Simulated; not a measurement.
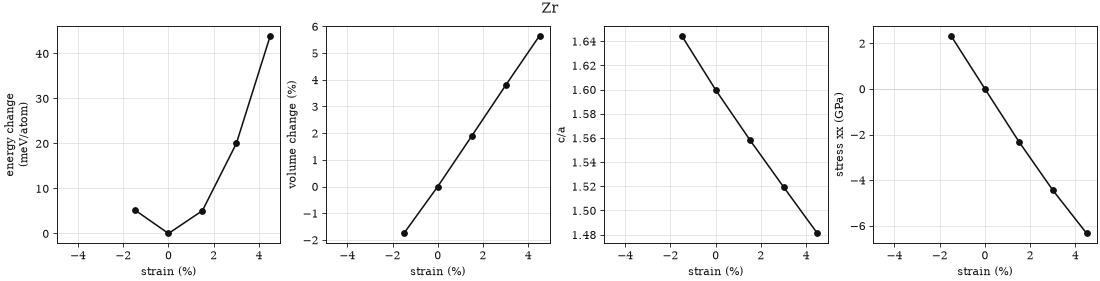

The plot gives the computed energy change, volume change, c/a and stress xx against strain for Zr, space group P6_3/mmc (No. 194).

Cell as given: a = 3.232 Å, b = 3.232 Å, c = 5.170 Å, α = 90.00°, β = 90.00°, γ = 120.00°; 2 atoms.

Computed with an electronic-structure code: energy, stress and cell of a relaxed crystal along a series of strains, atoms and what the cell freedom names relaxed within the symmetry; stress is positive in compression; plane waves with PAW datasets, Γ-centred k mesh; energies extrapolated to zero smearing. Level: PBE, no spin polarisation.

| setting | value |
| --- | --- |
| wave cutoff | 420 eV |
| k mesh | 15×15×8 |
| occupations | Gaussian |
| smearing width | 0.1 eV |
| strain kind | biaxial in the ab plane |
| cell freedom | length and tilt of c free |

The stress yy equals the stress xx.

The points at strain −4.5 % and −3.0 % are left out of the plot. What values does the calculation give there?

| strain (%) | energy change (meV/atom) | volume change (%) | c/a | stress xx (GPa) |
| --- | --- | --- | --- | --- |
| −4.5 | 43.35 | −4.62 | 1.7518 | 6.28 |
| −3.0 | 20.02 | −3.27 | 1.6955 | 4.35 |

Wall time of the runs with 2 atoms in the input: PBE single point, 10 s; PBE cell relaxation (6 runs), 37 to 46 s each. They ran on one thread (processor not recorded). This isn't a like-for-like benchmark. The program was a development build.
